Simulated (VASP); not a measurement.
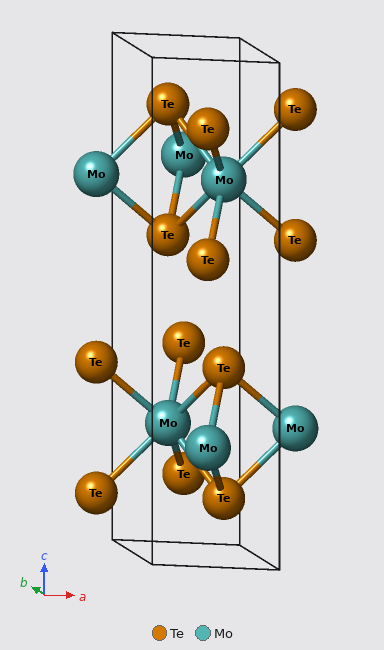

Te₂Mo, 2H molybdenite (MoS₂) type, space group P6₃/mmc (No. 194), a = 3.518 Å, b = 3.518 Å, c = 13.974 Å, α = 90.00°, β = 90.00°, γ = 120.00°. Shown here is a ball-and-stick view of the crystal, taken slightly off an axis. The lines enclose the conventional unit cell; boundary atoms appear with their images. Bonded atoms from the next cells complete the picture. This one geometry was run with four functionals. The cell is a structure as deposited in the Crystallography Open Database.

Alike in all runs: VASP 6.6.1; cutoff 520 eV; k mesh 9 × 9 × 2 on the run's cell of 6 atoms; occupations fermi-dirac, width 0.05 eV; no spin polarisation; no spin-orbit coupling. LDA runs use LDA potentials, the others PBE ones.

| level | pressure (GPa) | gap (eV) |
| --- | --- | --- |
| RPBE | 4.8 | 0.73 |
| LDA | ? | ? |
| r2SCAN | 2.4 | 0.82 |
| AM05 | -1.2 | 0.70 |

> What does LDA give?

Pressure -2.8 GPa; gap 0.67 eV. That is the lowest pressure of all.

Gaps are the least found on the k-mesh or band path.

Caveat: rows whose functional differs from that of their potentials carry a shift in pressure and volume, which can reorder them; GGAs such as PBE, without a dispersion term, bind van der Waals layers too weakly, while LDA tends to overbind them; spin-orbit coupling is left out, which shifts the gaps of compounds of heavy elements.

Wall time of the runs with 6 atoms in the input: RPBE band structure, 4.9 min; LDA band structure, 12 min; AM05 band structure, 19 min; r2SCAN band structure, 46 min. They ran on one MPI rank of various AMD EPYC and Intel Xeon processors. Launch command: `mpirun -np 1 vasp_std > vasp.out`. This isn't a like-for-like benchmark. The hosts were shared, so the times are rough.
